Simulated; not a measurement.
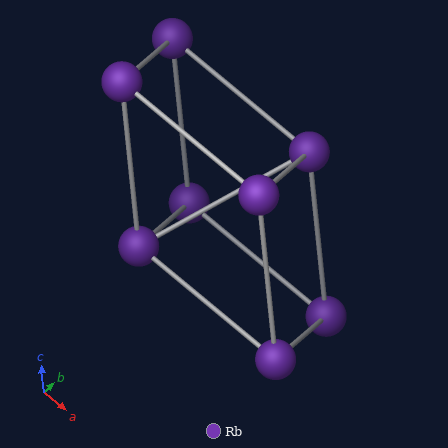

System: Rb, space group Im-3m (No. 229). The picture shows the cell.

Structure:
```xyz
1
Lattice="-2.8060 2.8060 2.8060 2.8060 -2.8060 2.8060 2.8060 2.8060 -2.8060" Properties=species:S:1:pos:R:3 pbc="T T T"
Rb    0.0000    0.0000    0.0000
```

Method: homogeneous strain of a crystal along one Voigt pattern with engineering shear, fractional coordinates fixed, by plane-wave density functional theory with PAW datasets, free energies less that of the undisturbed cell; scalar-relativistic. Level: LDA, no spin polarisation.

wave cutoff 420 eV; k mesh 12×12×12; occupations Gaussian; smearing width 0.15 eV; k shift (0, 0, 0) (mesh steps); start as given; strain pattern (0, 0, 0, 1, 0, 0) (xx yy zz yz xz xy with engineering shear).

The points at strain −0.1125, −0.0375, 0.075 and 0.15 follow from computed ones by symmetry.

What does the calculation give for the energy change and tensile stress summed over the strain pattern against strain? The strain takes the values −0.1500, −0.1125, −0.0750, −0.0375, 0.0000, 0.0187, 0.0375, 0.0562, 0.0750, 0.0937, 0.1125, 0.1312, 0.1500.

The energy change is 9.17 meV/atom at strain −0.1500 and 9.17 meV/atom at 0.1500; the lowest computed point is at strain 0.0000 (0.00 meV/atom). The tensile stress summed over the strain pattern rises from −0.252 GPa at strain −0.1500 to 0.252 GPa at 0.1500, and changes sign near 0.000. The slope of stress against strain at the start, which at zero pressure is the clamped-ion constant C44, is 1.6 GPa.

```json
{"strain": "-0.1500", "energy change (meV/atom)": "9.17", "tensile stress summed over the strain pattern (GPa)": "-0.252"}
{"strain": "-0.1125", "energy change (meV/atom)": "5.10", "tensile stress summed over the strain pattern (GPa)": "-0.186"}
{"strain": "-0.0750", "energy change (meV/atom)": "2.25", "tensile stress summed over the strain pattern (GPa)": "-0.123"}
{"strain": "-0.0375", "energy change (meV/atom)": "0.56", "tensile stress summed over the strain pattern (GPa)": "-0.061"}
{"strain": "0.0000", "energy change (meV/atom)": "0.00", "tensile stress summed over the strain pattern (GPa)": "0.000"}
{"strain": "0.0187", "energy change (meV/atom)": "0.14", "tensile stress summed over the strain pattern (GPa)": "0.030"}
{"strain": "0.0375", "energy change (meV/atom)": "0.56", "tensile stress summed over the strain pattern (GPa)": "0.061"}
{"strain": "0.0562", "energy change (meV/atom)": "1.26", "tensile stress summed over the strain pattern (GPa)": "0.092"}
{"strain": "0.0750", "energy change (meV/atom)": "2.25", "tensile stress summed over the strain pattern (GPa)": "0.123"}
{"strain": "0.0937", "energy change (meV/atom)": "3.53", "tensile stress summed over the strain pattern (GPa)": "0.154"}
{"strain": "0.1125", "energy change (meV/atom)": "5.10", "tensile stress summed over the strain pattern (GPa)": "0.186"}
{"strain": "0.1312", "energy change (meV/atom)": "6.97", "tensile stress summed over the strain pattern (GPa)": "0.219"}
{"strain": "0.1500", "energy change (meV/atom)": "9.17", "tensile stress summed over the strain pattern (GPa)": "0.252"}
```

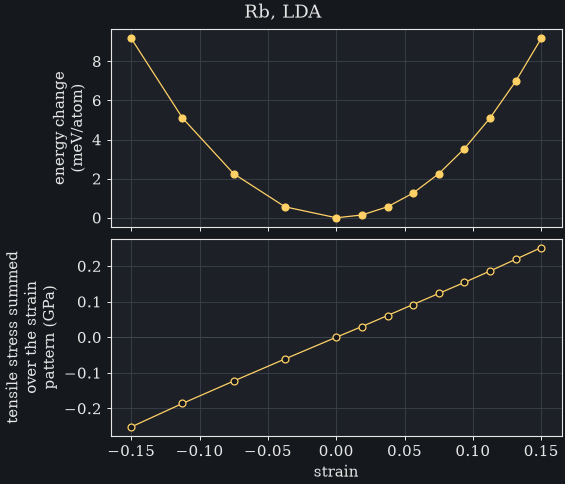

Limits of the calculation: reference crystal is not relaxed.

Time and hardware: 9 of the runs behind this (LDA single point) took 3.5 to 13 s of wall time each (median 13 s), on one thread (processor not recorded). Launch command: `dft run input.yaml --threads 1 --pin off --max-ram 1228MiB --backend cpu --events-out ev --progress --plain --runs-dir out`. The program was a development build.
